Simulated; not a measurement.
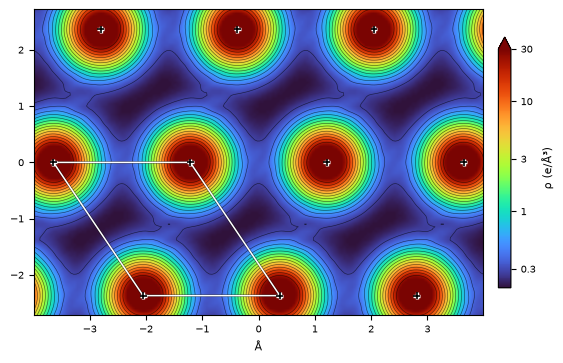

The valence pseudo-density on a plane through atoms (crosses mark nuclei in the plane).

Level of theory: Kohn-Sham DFT of a periodic cell, PBEsol, built-in PAW.

Candidates:
A. Co3Mo, a = 5.12 Å, b = 5.12 Å, c = 4.11 Å, α = 90.00°, β = 90.00°, γ = 120.00°. Space group P6₃/mmc; computed pressure about −14 GPa in this cell; the program warned that a starting moment wasn't kept; spin-polarised.
B. Cu, a = 2.43 Å, b = 2.44 Å, c = 2.47 Å, α = 108.95°, β = 106.13°, γ = 111.83°. Space group P-1; a structure from a database of computed crystals, not necessarily the ambient phase; changed on purpose from its base cell (cell strained at random at fixed volume).
C. SiMo3, a = 4.92 Å, b = 4.92 Å, c = 4.92 Å, α = 90.00°, β = 90.00°, γ = 90.00°. Space group Pm-3n; computed pressure about −9 GPa in this cell.

Which system is this?

Answer. Candidate B: Cu on the (011̄) plane of the conventional cell, which holds Cu. Cu–Cu (2.43 Å): ρ is about 0.32 e/Å³ halfway.

Timing: 3 timed runs behind this (PBEsol single point) took 2.9 to 29 s of wall time each, on 1 to 4 threads of various AMD EPYC and Intel Xeon processors. The hosts were shared with other jobs. The program was a development build.
